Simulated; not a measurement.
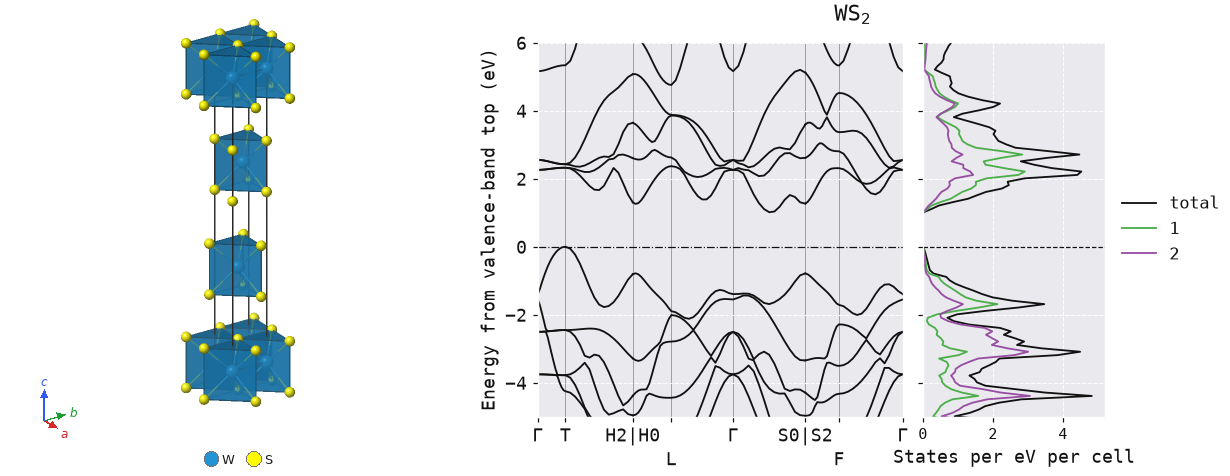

Band structure and density of states, beside the structure. Energies are counted from the top of the valence band. The partial curves are projected on Löwdin-orthogonalised atomic shells.

The material is WS2, space group R3m, 3 atoms in the cell.

Level of theory: DFT r2SCAN, scalar-relativistic, plane waves, PAW, no spin polarisation, 12×12×12 k mesh, 500 eV cutoff.

### Assign each number in the legend. The candidates: S 3p, W 5d.

1 is W 5d; 2 is S 3p.

### Metal, semiconductor or insulator, and what is the gap?

The material is gapped. The gap along this path is 1.02 eV and indirect, from the valence-band top at T to the conduction-band bottom between Γ and S0; the smallest direct gap is 2.04 eV, between H0 and L.

Spin-orbit coupling is left out, which matters for W.

Time and hardware: the r2SCAN single point behind this (3 atoms in its input) took 3 min of wall time on one thread of Arm Neoverse V1, with a peak memory of 0.74 GiB. The host was shared with other jobs. The program was a development build.
